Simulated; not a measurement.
**Geometry relaxation of Zr₇GaO₁₆ (part 2 of 4)**

The same run, continued: Zr₇GaO₁₆ (defect cell, 24 atoms in the cell); DFT PBEsol, scalar-relativistic, plane waves, PAW, spin-polarised; cutoff 420 eV, 2×2×2 k-mesh, Gaussian smearing of 0.02 eV, collinear spins. The structure derives from a Materials Project entry. It belongs to a series of runs on one base structure; here: Ga_Zr, charge +0, atoms relaxed at the host's cell.

Geometry of the input (Å; fractional positions):
```
4.2512  0.0000  5.2150
-5.1282  5.2113  0.0074
-5.1282  -5.2113  0.0074
Ga 0.7906  0.0123  0.0555
Zr 0.7906  0.5123  0.5555
Zr 0.2906  0.5555  0.0123
Zr 0.2906  0.0555  0.5123
Zr 0.7094  0.9445  0.4877
Zr 0.7094  0.4445  0.9877
Zr 0.2094  0.4877  0.4445
Zr 0.2094  0.9877  0.9445
O  0.8413  0.9673  0.8039
O  0.8413  0.4673  0.3039
O  0.3413  0.8039  0.4673
O  0.3413  0.3039  0.9673
O  0.0203  0.3633  0.1056
O  0.0203  0.8633  0.6056
O  0.4797  0.8944  0.1367
O  0.4797  0.3944  0.6367
O  0.5203  0.6056  0.3633
O  0.5203  0.1056  0.8633
O  0.9797  0.1367  0.3944
O  0.9797  0.6367  0.8944
O  0.6587  0.6961  0.0327
O  0.6587  0.1961  0.5327
O  0.1587  0.5327  0.6961
O  0.1587  0.0327  0.1961
```

The program's output, continued:
```
SCF iter   1: F=—  HF=-41652.987129 eV  |F-HF|=—  |Δ(HF+E_count)|=         —  Δρ=1.20e-3 (↑6.72e-4 ↓1.20e-3)  dr2=7.87e-3  dr2_m=4.05e-4  M=0.500 μB ∫|m|=0.576 μB  β_m=0.30  ethr=5.73e-5  ⟨swp⟩=2.0  Hψ=1686  notcnv=0  defer=145
preconditioner: auto → Kerker (q_TF=auto, 2.566 Å⁻¹)  [metal: Δε(μ)=0.010 eV  Ē_g=16.409 eV  σ=0.020 eV  W_gap=0.29  n_scr=74 (ndim 8)  ℏωp=29.7 eV  f_vac=0.027  D(μ)=13.18/eV (n_scr^D=122)]
spin=Collinear: Kerker preconditioning applied to the charge; magnetization (m = ρ↑ − ρ↓) channel mixes plain (no charge-response kernel on spin).
SCF iter   2: F=—  HF=-41652.986449 eV  |F-HF|=—  |Δ(HF+E_count)|=   6.80e-4  Δρ=5.27e-4 (↑4.68e-4 ↓5.27e-4)  dr2=1.45e-3  dr2_m=5.32e-5  M=0.500 μB ∫|m|=0.575 μB  β_m=0.34  ethr=4.08e-6  ⟨swp⟩=1.1  Hψ=1125  notcnv=0  defer=140
SCF iter   3: F=—  HF=-41652.986271 eV  |F-HF|=—  |Δ(HF+E_count)|=   1.78e-4  Δρ=3.80e-4 (↑2.96e-4 ↓3.80e-4)  dr2=8.43e-4  dr2_m=4.57e-5  M=0.500 μB ∫|m|=0.575 μB  β_m=0.55  ethr=7.51e-7  ⟨swp⟩=1.9  Hψ=841  notcnv=0  defer=140
SCF iter   4: F=—  HF=-41652.986133 eV  |F-HF|=—  |Δ(HF+E_count)|=   1.38e-4  Δρ=1.37e-4 (↑8.94e-5 ↓1.37e-4)  dr2=1.70e-4  dr2_m=5.76e-6  M=0.500 μB ∫|m|=0.575 μB  β_m=0.51  ethr=4.37e-7  ⟨swp⟩=2.2  Hψ=1346  notcnv=0  defer=140
SCF iter   5: F=—  HF=-41652.986119 eV  |F-HF|=—  |Δ(HF+E_count)|=   1.38e-5  Δρ=7.06e-5 (↑5.01e-5 ↓7.06e-5)  dr2=4.01e-5  dr2_m=2.53e-6  M=0.500 μB ∫|m|=0.575 μB  β_m=0.72  ethr=8.82e-8  ⟨swp⟩=2.0  Hψ=1032  notcnv=0  defer=140
SCF iter   6: F=—  HF=-41652.986093 eV  |F-HF|=—  |Δ(HF+E_count)|=   2.64e-5  Δρ=5.95e-5 (↑3.44e-5 ↓5.95e-5)  dr2=2.99e-5  dr2_m=8.25e-7  M=0.500 μB ∫|m|=0.575 μB  β_m=0.61  ethr=2.08e-8  ⟨swp⟩=2.0  Hψ=1234  notcnv=0  defer=140
SCF iter   7: F=—  HF=-41652.986089 eV  |F-HF|=—  |Δ(HF+E_count)|=   3.62e-6  Δρ=1.88e-5 (↑1.04e-5 ↓1.88e-5)  dr2=4.17e-6  dr2_m=1.31e-7  M=0.500 μB ∫|m|=0.575 μB  β_m=0.70  ethr=1.55e-8  ⟨swp⟩=2.2  Hψ=1186  notcnv=0  defer=140
SCF iter   8: F=—  HF=-41652.986089 eV  |F-HF|=—  |Δ(HF+E_count)|=   5.16e-8  Δρ=9.50e-6 (↑7.85e-6 ↓9.50e-6)  dr2=1.24e-6  dr2_m=1.20e-8  M=0.500 μB ∫|m|=0.575 μB  β_m=0.69  ethr=2.16e-9  ⟨swp⟩=2.0  Hψ=1215  notcnv=0  defer=140
SCF iter   9: F=—  HF=-41652.986089 eV  |F-HF|=—  |Δ(HF+E_count)|=   1.09e-7  Δρ=4.60e-6 (↑2.96e-6 ↓4.60e-6)  dr2=2.34e-7  dr2_m=7.60e-9  M=0.500 μB ∫|m|=0.575 μB  β_m=0.82  ethr=6.43e-10  ⟨swp⟩=2.0  Hψ=1199  notcnv=0  defer=140
iter 10 did not close the SCF: its close was put off for a magnetic moment that had not settled (scf_convergence_deferred on its scf_iter line)
SCF iter  10: F=-41652.986089 eV  HF=-41652.986089 eV  |F-HF|=3.48e-8  |Δ(HF+E_count)|=   1.45e-8  Δρ=2.62e-6 (↑1.91e-6 ↓2.62e-6)  dr2=6.85e-8  dr2_m=4.32e-9  M=0.500 μB ∫|m|=0.575 μB  β_m=0.91  ethr=5.18e-11  ⟨swp⟩=12.0  Hψ=6231  notcnv=0
iter 11 did not close the SCF: its close was put off for a magnetic moment that had not settled (scf_convergence_deferred on its scf_iter line)
SCF iter  11: F=-41652.986089 eV  HF=-41652.986089 eV  |F-HF|=3.81e-8  |Δ(HF+E_count)|=   8.45e-9  Δρ=2.62e-6 (↑1.95e-6 ↓2.62e-6)  dr2=4.94e-8  dr2_m=2.63e-9  M=0.500 μB ∫|m|=0.575 μB  β_m=0.80  ethr=3.55e-11  ⟨swp⟩=5.0  Hψ=5219  notcnv=0
iter 12 did not close the SCF: its close was put off for a magnetic moment that had not settled (scf_convergence_deferred on its scf_iter line)
SCF iter  12: F=-41652.986089 eV  HF=-41652.986089 eV  |F-HF|=2.31e-8  |Δ(HF+E_count)|=   3.17e-9  Δρ=2.32e-6 (↑7.25e-7 ↓2.32e-6)  dr2=2.79e-8  dr2_m=2.42e-9  M=0.500 μB ∫|m|=0.575 μB  β_m=0.72  ethr=2.56e-11  ⟨swp⟩=5.0  Hψ=5190  notcnv=0
SCF iter  13: F=-41652.986089 eV  HF=-41652.986089 eV  |F-HF|=4.34e-9  |Δ(HF+E_count)|=   1.62e-9  Δρ=8.63e-7 (↑6.27e-7 ↓8.63e-7)  dr2=5.89e-9  dr2_m=1.16e-10  M=0.500 μB ∫|m|=0.575 μB  ethr=1.44e-11  ⟨swp⟩=5.0  Hψ=4835  notcnv=0
SCF 9 converged in 13 iterations: F = -41652.986089 eV  dr2 = 5.89e-9
relax step   9: F+E_penalty+E_count = -41652.98608899 eV  Δ(F+E_penalty+E_count) = -9.046e-4 eV  max|allowed force component| = 2.812e-2 eV/Å  Δτ_max = 0.0076 Å  (13 SCF iters, accepted)
```

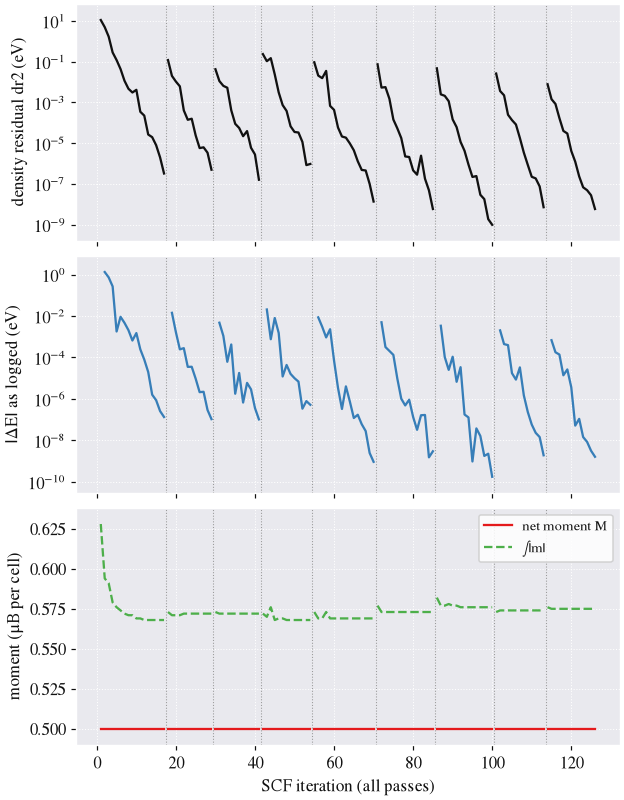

Fig. 1: Convergence of the self-consistent field: density residual dr2, size of the energy change and magnetic moment against the SCF iteration. The dotted lines part the SCF passes of the relaxation: geometry steps, rejected trials and re-solves on a re-selected basis. The 9 passes take 12 to 17 iterations each, 126 in all. The net moment stays at 0.5 μB per cell.

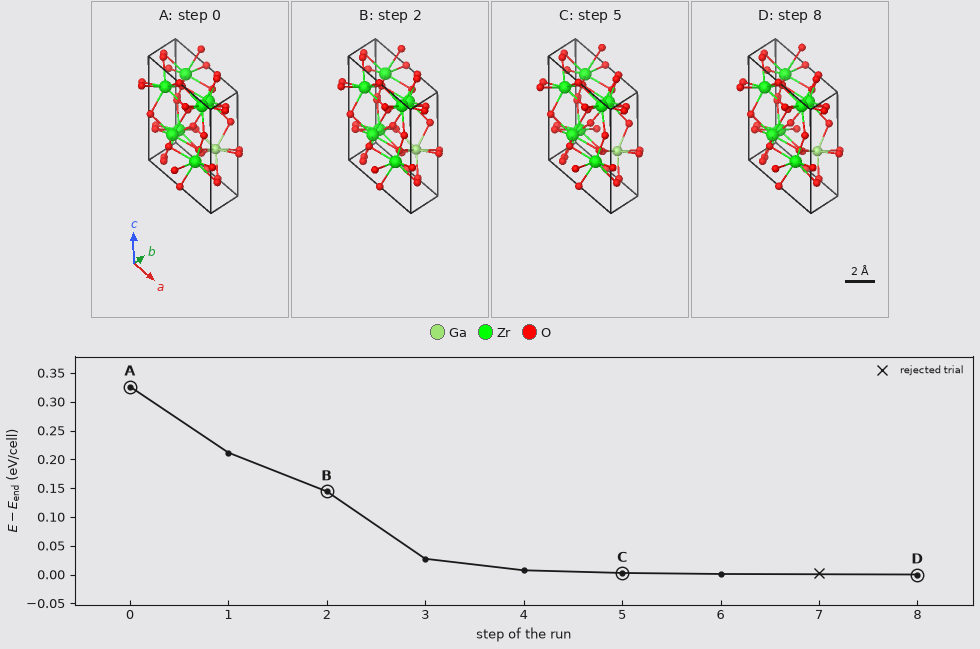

Fig. 2: Frames of the relaxation (ball-and-stick view of the cell of the calculation (origin shifted), with bonded neighbours outside it, seen slightly off an axis) above the curves, on which the letters mark them (the first geometry is step 0 here and step 1 in the log).

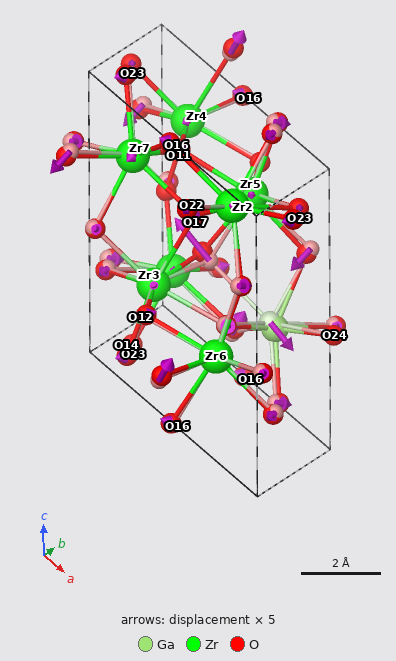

Fig. 3: Start (faint) and end (solid) with the displacements as pink arrows, magnified 5 times (ball-and-stick view of the cell of the calculation (origin shifted), with bonded neighbours outside it, seen slightly off an axis). The energy falls by 0.326 eV per cell of the calculation in 8 geometry steps. The largest force component goes from 0.79 to 0.028 eV/Å. The line search rejected the trial step at point 7 (counted from 0) and went back. O15 moves most: 0.29 Å. By element the largest moves are O 0.29 Å, Ga 0.19 Å, Zr 0.07 Å. The cell stays as it was. Among the contacts that change: Ga1–O15 2.234 → 2.704 Å, Zr4–O18 2.252 → 2.453 Å, Ga1–O9 2.060 → 1.919 Å, Zr6–O21 2.060 → 2.185 Å. Among the angles that change: Ga1–O18–Zr8 107.9° → 119.2°, O18–Ga1–O24 152.9° → 162.4°, Ga1–O19–Zr5 105.9° → 115.0°. (Atoms are counted from 1 in the order of the input.)

```
SCF converged after 13 iterations
Magnetization: 0.5000 μB (96.7500 up, 96.2500 down)
Absolute magnetization: 0.5756 μB (∫|ρ↑−ρ↓|, with the PAW one-centre terms)
Spin contamination: 0.0104 ħ² per cell (⟨S²⟩ above its minimum at these occupations)
Per-site moments (μB) at R_I (Å): [(-0.0004033694384616117, 0.7916099457840813), (2.2100135300547572e-5, 0.840313409744757), (-0.0029430745353207586, 0.8429506054135946), (-0.0004577837598033202, 0.8352051035306524), (-0.002210259385571038, 0.8530931734624186), (-0.0003752629678922709, 0.8386432829772763), (-0.0009559765673913978, 0.855465862252514), (-0.001979929480747228, 0.8509239061668619), (0.029266714548733558, 0.7916099457840813), (0.0013360240852605982, 0.8386432829772763), (0.046144253698509066, 0.8495844245396186), (0.014051370615420238, 0.8544237621061745), (0.005338780467546222, 0.8767512944176148), (0.005019698682237411, 0.8693937090980229), (0.143597786662588, 0.863179903112349), (0.0075432514804207, 0.8818476568011852), (0.003630958264028467, 0.8684484333838864), (0.03655015147198483, 0.840956780750662), (0.0324589729254684, 0.8641359693131283), (0.016055034365185857, 0.8731127804072503), (0.07992542513241917, 0.8215976244390696), (0.014246719656612745, 0.840313409744757), (0.019327854558841097, 0.8429506054135946), (0.023254233179053847, 0.8352051035306524)]
Free energy (F): -41652.986089 eV
Harris-Foulkes:  -41652.986089 eV  (|F-HF|=4.34e-9)
Internal energy: -41652.983466 eV  (E = F + TS)
E sigma→0 (E₀):  -41652.984777 eV
Entropy (-TS):   -0.002623 eV (-0.109 meV/atom)
Fermi energy:    9.717605 eV
--- Per-component energies (eV) ---
  E_band       = -706.058669
  E_kinetic    = 5261.898534
  E_local      = -11439.451226  (includes V_loc(G=0)·N_el)
  E_nonlocal   = 1748.177716
  E_hartree    = 4090.863444
  E_xc         = -2367.545391
  E_vxc        = -2900.097236  (∫ρ·V_xc dr)
  E_paw        = -24688.621136  (= ΣΔE_a)
  E_vpaw       = -1558.352664  (= ΣTr[D̂ρ^β])
  E_aug_tail   = 0.039365  (compensation charges beyond the density's cutoff)
  E_ewald      = -14260.932399
  E_core_change = 2.587627  (= ΣΔE_core)
  E_smearing   = -0.002623  (= −TS)
  E_closure    = 0.000000  (closes the sum)
  Σ components = -41652.986089   (vs F -41652.986089, Δ=0.00e0)
--- Forces (eV/Å), atoms counted from 1 ---
  atom   1  Ga     0.00446381    -0.00052077     0.00120843
  atom   2  Zr     0.00497037    -0.00752102     0.01630680
  atom   3  Zr     0.01662698     0.01110707    -0.01030724
  atom   4  Zr     0.01622453    -0.00237141     0.00529268
  atom   5  Zr    -0.00923008    -0.00701963    -0.00350019
  atom   6  Zr    -0.01023402     0.00017035     0.00318725
  atom   7  Zr    -0.02811855     0.00054121    -0.00218044
  atom   8  Zr    -0.00906121     0.00148541    -0.01000248
  atom   9  O      0.00471376    -0.00043893     0.00506826
  atom  10  O      0.00546453    -0.00024648    -0.00360212
  atom  11  O      0.00458112     0.00207072     0.00566275
  atom  12  O      0.00288677    -0.00363397     0.00008219
  atom  13  O      0.00365611    -0.00126371     0.00102301
  atom  14  O     -0.00165631     0.00680344    -0.00376393
  atom  15  O     -0.00653267     0.00553206     0.00618363
  atom  16  O      0.00384633     0.00229944    -0.00118246
  atom  17  O      0.00255960     0.00214776    -0.00089374
  atom  18  O     -0.00040961    -0.00733720     0.00123941
  atom  19  O      0.00541350    -0.00094524    -0.01201630
  atom  20  O     -0.00168839     0.00261742    -0.00108924
  atom  21  O     -0.00271433     0.00054904     0.00886919
  atom  22  O      0.00390026     0.00106963    -0.00445093
  atom  23  O     -0.00478508    -0.00391141     0.00237904
  atom  24  O     -0.00487449    -0.00119857    -0.00350306
  max |Σ_I F_I| component: 1.48e-5 eV/Å
--- Band table (eV; the first three rows and the last of 8) ---
  k-point 0 ↑: bands = ["-37.5157", "-37.4732", "-37.4583", "-37.4427", "-37.3402", "-37.3085", "-37.2861", "-16.0881", "-16.0233", "-15.9898", "-15.9574", "-15.9368", "-15.8771", "-15.8566", "-15.8316", "-15.7722", "-15.7033", "-15.6722", "-15.6472", "-15.5902", "-15.5440", "-15.4994", "-15.4798", "-15.4619", "-15.4375", "-15.4068", "-15.3950", "-15.3737", "-6.9767", "-6.9037", "-6.8686", "-6.7118", "-6.5435", "-6.4614", "-6.4105", "-6.3718", "-6.2442", "-6.1252", "-6.0937", "-6.0101", "-5.9180", "-5.9096", "-5.8754", "-5.8622", "-2.7452", "-2.7172", "-2.6991", "-2.5428", "-2.4819", "4.2223", "5.1205", "5.2531", "5.2951", "5.4565", "5.5649", "5.6545", "5.7092", "5.8805", "5.9440", "6.0023", "6.0922", "6.3171", "6.4366", "6.5721", "6.6890", "6.7662", "6.8520", "6.9352", "7.0491", "7.0752", "7.1895", "7.3531", "7.4750", "7.5980", "7.7337", "7.8303", "7.9558", "7.9874", "8.1050", "8.1413", "8.2943", "8.3212", "8.4812", "8.5363", "8.6418", "8.7068", "8.8397", "8.8825", "8.9563", "9.0448", "9.1093", "9.1776", "9.2212", "9.3572", "9.4033", "9.4464", "9.5311", "13.7683", "14.0164", "14.1996", "14.3577", "14.5861", "14.6640", "14.7893", "14.9192", "15.0716", "15.3026", "15.3615", "15.4840", "15.6072", "15.6886", "15.7462", "15.8317", "16.0664", "16.1828", "16.5152", "16.7849", "16.8342", "16.9353", "17.0391", "17.1880"]
  k-point 1 ↑: bands = ["-37.5172", "-37.4708", "-37.4590", "-37.4432", "-37.3410", "-37.3067", "-37.2868", "-16.1571", "-16.0677", "-16.0499", "-16.0025", "-15.9090", "-15.8932", "-15.8471", "-15.8053", "-15.7387", "-15.6819", "-15.6467", "-15.5846", "-15.5515", "-15.5337", "-15.4972", "-15.4807", "-15.4628", "-15.4501", "-15.4179", "-15.3820", "-15.3522", "-7.3415", "-7.0491", "-6.6918", "-6.6510", "-6.6068", "-6.4912", "-6.4524", "-6.3729", "-6.1955", "-6.1105", "-6.0563", "-5.9967", "-5.9064", "-5.8324", "-5.7932", "-5.7231", "-2.7441", "-2.7170", "-2.6996", "-2.5553", "-2.4853", "4.1522", "5.1735", "5.2153", "5.2828", "5.4350", "5.5065", "5.6437", "5.7212", "5.8385", "5.9296", "6.0305", "6.0983", "6.2830", "6.4441", "6.5232", "6.6418", "6.6991", "6.8265", "6.9865", "7.0681", "7.2252", "7.3675", "7.4836", "7.5270", "7.6673", "7.7778", "7.8150", "7.9264", "8.0091", "8.0785", "8.1812", "8.2133", "8.3284", "8.3726", "8.5256", "8.5619", "8.6621", "8.7714", "8.8621", "8.9213", "9.0062", "9.0748", "9.1853", "9.2587", "9.3230", "9.5086", "9.5913", "9.6039", "13.6588", "14.0940", "14.2643", "14.2976", "14.4419", "14.6440", "14.8638", "14.9797", "15.0592", "15.1654", "15.2850", "15.4149", "15.5181", "15.5924", "15.7980", "15.8970", "16.0869", "16.1835", "16.4047", "16.5405", "16.8249", "16.9026", "17.0828", "17.1848"]
```

Run time: the PBEsol relaxation behind this (24 atoms in its input) took 61 s (wall time) on 8 threads of Intel Xeon Platinum 8581C (Emerald Rapids), with a peak memory of 1.6 GiB. Launch command: `dft run input.yaml --threads 8 --pin off --max-ram 16384MiB --backend cpu --events-out ev --progress --plain --runs-dir out`. The machine was shared, so the time is rough. The program was a development build.
